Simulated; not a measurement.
System: Y.

Method: structures of one element relaxed from several starts, energies per atom over the lowest found; plane waves with PAW datasets, scalar-relativistic, 0 K, zero pressure, differences under 4 meV/atom not resolved, mostly without spin and no moment found where it was tried; k meshes differ from cell to cell, which blurs steps of a few meV. Level: PBEsol.

wave cutoff 420 eV.

The lowest cell of each common structure type is shown, the nine lowest types at most, among those that were run; symmetric cells are held by their symmetry and may be saddle points.

What does the calculation give for the energies of relaxed structures above the lowest found? The cases: A15; fcc; hcp; simple hexagonal; omega; bcc; 9R (Sm type); beta-tin; dhcp.

9R (Sm type) and hcp lie lowest, within the 4 meV/atom that isn't resolved; among the types shown, next comes dhcp, from 4.4 meV/atom up. In rising order: 9R (Sm type) (0.0) and hcp (1.6), within 4 of each other; dhcp (4.4); fcc (20.0); omega (61.1); bcc (131.3); A15 (265.8); beta-tin (452.0) and simple hexagonal (455.9), within 4 of each other, in meV/atom.

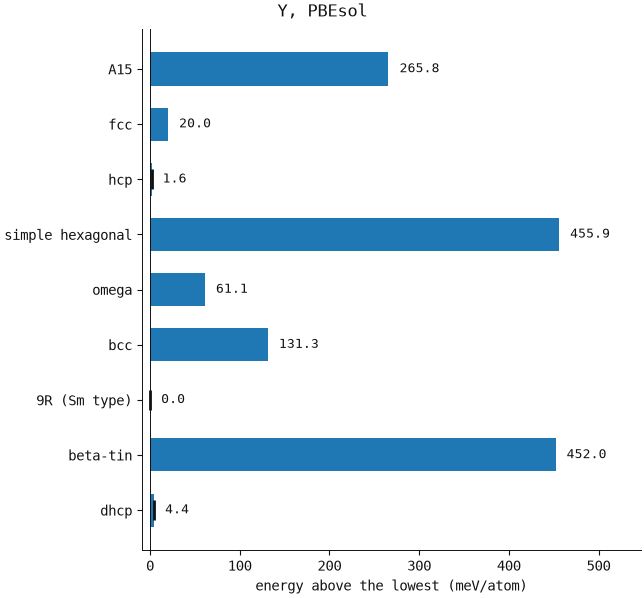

Limits of the calculation: lowest is a tie; the lowest cell of this level need not be the phase observed; 1 cell of other types, from 199 meV/atom up, lies in this range and isn't shown.

Timing: 12 timed runs behind this (PBEsol cell relaxation) took 4.6 s to 3.4 min of wall time each (median 52 s), on 1 to 2 threads (processor not recorded). The program was a development build.
